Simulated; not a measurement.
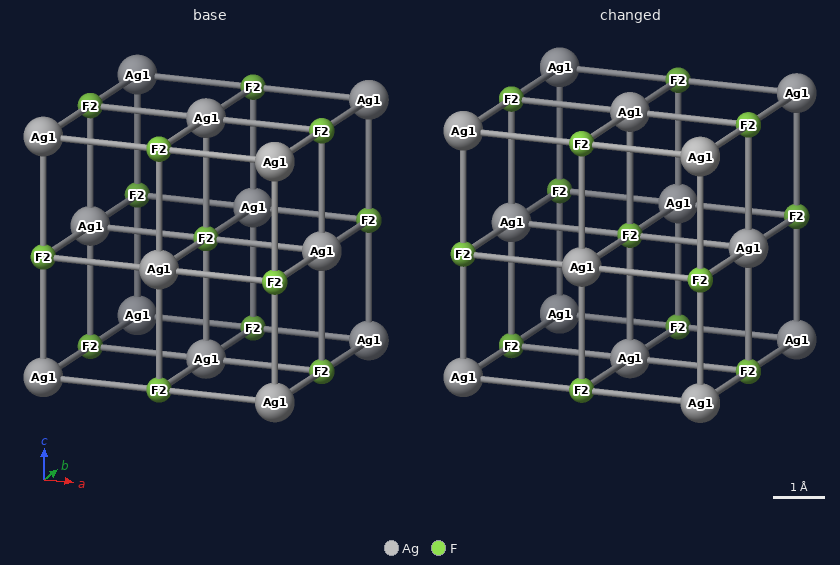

Left: a symmetric starting cell of AgF. Right: the same structure after one change, at the same scale. Style: ball-and-stick. Shown: the conventional cell (4 times the calculation's cell), slightly off an axis. Lengths and directions refer to the drawn axes.

All numbers below come from an electronic-structure code, DFT LDA, scalar-relativistic, plane waves, PAW. Set-up: plane-wave cutoff 420 eV; k-point mesh 14 × 14 × 14; occupations gaussian; smearing width 0.1 eV; no spin polarisation.

Question: What distinguishes the right structure from the left one?

Answer: All lengths are scaled by +2.4 % (volume +7.3 %), the atoms keeping their fractional coordinates. No relaxation follows. The starting cell wasn't computed here and needn't be at equilibrium, so pressure and forces aren't due to the change alone.

Question: And its effect?

Answer: The pressure is −9.7 GPa (not all of it need come from the change, since the unchanged cell can be under pressure at this level too). All forces vanish by symmetry. Near-neighbour distances before and after: Ag–F 2.460 → 2.519 Å. The space group stays Fm-3m (No. 225).

Run time: the LDA single point behind this (2 atoms in its input) took 2.9 s of wall time on one thread (processor not recorded). The program was a development build.
